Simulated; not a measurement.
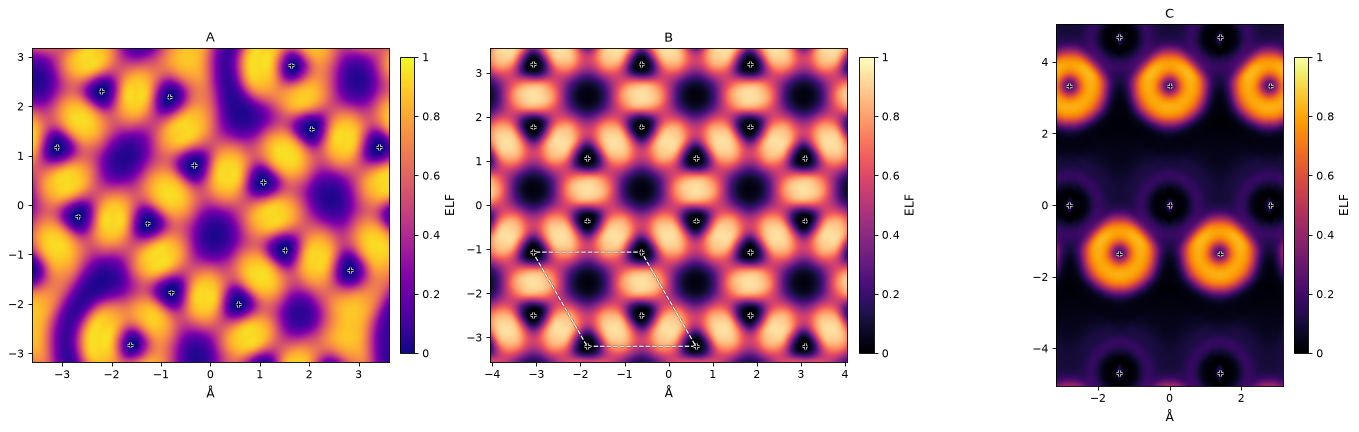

The ELF of 3 systems, each on a plane through atoms (crosses mark nuclei in the plane).

Level of theory: DFT PBE, scalar-relativistic, plane waves, PAW.

System 1: C, the (001) plane of the conventional cell. Space group P6₃/mmc; a cell that goes back to a database of computed crystals (as listed there, or changed since), not necessarily the ambient phase.

```yaml
crystal:
  lattice:
    - [2.46653, 0.00000, 0.00000]
    - [-1.23327, 2.13608, 0.00000]
    - [0.00000, 0.00000, 8.46545]
  atoms:
    - { symbol: C, position: [0.00000, 0.00000, 0.25000] }
    - { symbol: C, position: [0.00000, 0.00000, 0.75000] }
    - { symbol: C, position: [0.33333, 0.66667, 0.25000] }
    - { symbol: C, position: [0.66667, 0.33333, 0.75000] }
```

System 2: Ga₂O₃, the (001) plane of the conventional cell. Space group Cmcm; a cell that goes back to a database of computed crystals (as listed there, or changed since), not necessarily the ambient phase.

```
CELL_PARAMETERS angstrom
2.81512 0.00000 0.00000
0.00000 9.38508 0.00000
0.00000 0.00000 7.31415
ATOMIC_POSITIONS crystal
Ga 0.00000 0.75266 0.25000
Ga 0.50000 0.25266 0.25000
Ga 0.00000 0.24734 0.75000
Ga 0.50000 0.74734 0.75000
Ga 0.00000 0.00000 0.50000
Ga 0.50000 0.50000 0.50000
Ga 0.00000 0.00000 0.00000
Ga 0.50000 0.50000 0.00000
O 0.00000 0.63633 0.92463
O 0.50000 0.13633 0.92463
O 0.00000 0.36367 0.07537
O 0.50000 0.86367 0.07537
O 0.00000 0.36367 0.42463
O 0.50000 0.86367 0.42463
O 0.00000 0.63633 0.57537
O 0.50000 0.13633 0.57537
O 0.00000 0.89203 0.75000
O 0.50000 0.39203 0.75000
O 0.00000 0.10797 0.25000
O 0.50000 0.60797 0.25000
```

System 3: C₂₆N (cell with a defect), the (001) plane of the calculation cell. Computed without spin polarisation.

```yaml
crystal:
  lattice:
    - [4.93307, -4.27216, 0.00000]
    - [-6.16633, -2.13608, 0.00000]
    - [0.00000, 0.00000, -8.46545]
  atoms:
    - { symbol: N, position: [0.77629, 0.80616, 0.75000] }
    - { symbol: C, position: [0.14228, 0.71446, 0.75000] }
    - { symbol: C, position: [0.72622, 0.57944, 0.75000] }
    - { symbol: C, position: [0.29592, 0.44851, 0.75000] }
    - { symbol: C, position: [0.84434, 0.26542, 0.75000] }
    - { symbol: C, position: [0.42591, 0.14495, 0.75000] }
    - { symbol: C, position: [0.99835, 0.99294, 0.75000] }
    - { symbol: C, position: [0.57130, 0.85674, 0.25000] }
    - { symbol: C, position: [0.14276, 0.71390, 0.25000] }
    - { symbol: C, position: [0.71413, 0.57103, 0.25000] }
    - { symbol: C, position: [0.28563, 0.42821, 0.25000] }
    - { symbol: C, position: [0.85701, 0.28529, 0.25000] }
    - { symbol: C, position: [0.42844, 0.14241, 0.25000] }
    - { symbol: C, position: [0.99983, 0.99961, 0.25000] }
    - { symbol: C, position: [0.34312, 0.69415, 0.75000] }
    - { symbol: C, position: [0.90304, 0.51375, 0.75000] }
    - { symbol: C, position: [0.48079, 0.38956, 0.75000] }
    - { symbol: C, position: [0.04815, 0.24042, 0.75000] }
    - { symbol: C, position: [0.59308, 0.07264, 0.75000] }
    - { symbol: C, position: [0.18628, 0.95271, 0.75000] }
    - { symbol: C, position: [0.52368, 0.61870, 0.25000] }
    - { symbol: C, position: [0.09511, 0.47579, 0.25000] }
    - { symbol: C, position: [0.66652, 0.33293, 0.25000] }
    - { symbol: C, position: [0.23797, 0.19009, 0.25000] }
    - { symbol: C, position: [0.80934, 0.04719, 0.25000] }
    - { symbol: C, position: [0.38085, 0.90435, 0.25000] }
    - { symbol: C, position: [0.95224, 0.76151, 0.25000] }
```

Which map belongs to which system?

Panel A is system 3, C₂₆N: the plane holds N and C. C–N (1.35 Å): the ELF peaks at about 0.90 between the atoms. Panel B is system 1, C: the plane holds C. C–C (1.42 Å): the ELF peaks at about 0.95 between the atoms. Panel C is system 2, Ga₂O₃: the plane holds Ga and O. Ga–O (1.96 Å): the ELF peaks at about 0.85 in the valence shell of O, 0.6 Å from its nucleus, and is about 0.35 at the midpoint.

Wall times: PBE cell relaxation (2 runs, 4 to 10 atoms), 20 s to 1.7 min each on 2 to 4 threads; PBE relaxation (27 atoms), 1.8 min on 4 threads. They ran on Arm Neoverse V1 or Arm Neoverse V2. Launch command of the longest: `dft run input.yaml --threads 4 --pin off --max-ram 8192MiB --backend cpu --events-out ev --progress --plain --runs-dir out`. The times give a sense of scale, and aren't a controlled comparison. The hosts were shared with other jobs. The program was a development build.
